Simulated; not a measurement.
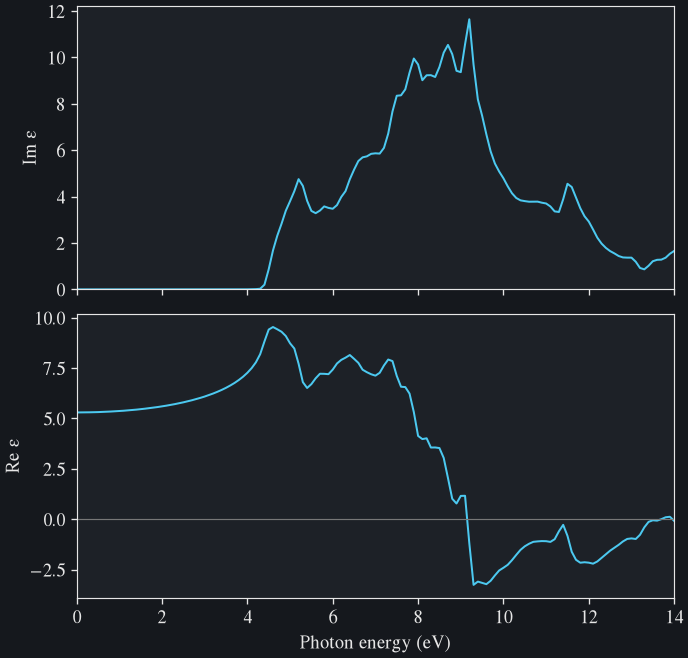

Imaginary and real parts of the dielectric function from interband transitions, 12×12×12 mesh, 0.1 eV broadening. System: HfO₂, space group Fm-3m, 3 atoms in the cell. Level of theory: DFT PBE, scalar-relativistic, plane waves, PAW, no spin polarisation, 8×8×8 k mesh, Gaussian smearing of 0.01 eV.

The smallest direct gap is 3.75 eV; Im ε reaches a twentieth of its peak at about 4.5 eV. The most prominent peaks of Im ε lie at 5.2 eV (4.8), 8.7 eV (11), 9.2 eV (12) and 11.5 eV (4.6). All three diagonal components agree, so the response is isotropic. It doesn't absorb visible light: direct transitions start above 3.2 eV, in the ultraviolet.

Independent particles: no excitons or local fields. Re ε holds only the bands summed; completed, the static electronic values are 5.48. Spin-orbit coupling is left out, which matters for Hf.

Run time: the PBE single point behind this (3 atoms in its input) took 13 s of wall time on one thread of Intel Xeon Platinum 8488C (Sapphire Rapids), with a peak memory of 0.9 GiB. The host was shared, and the program was a development build.
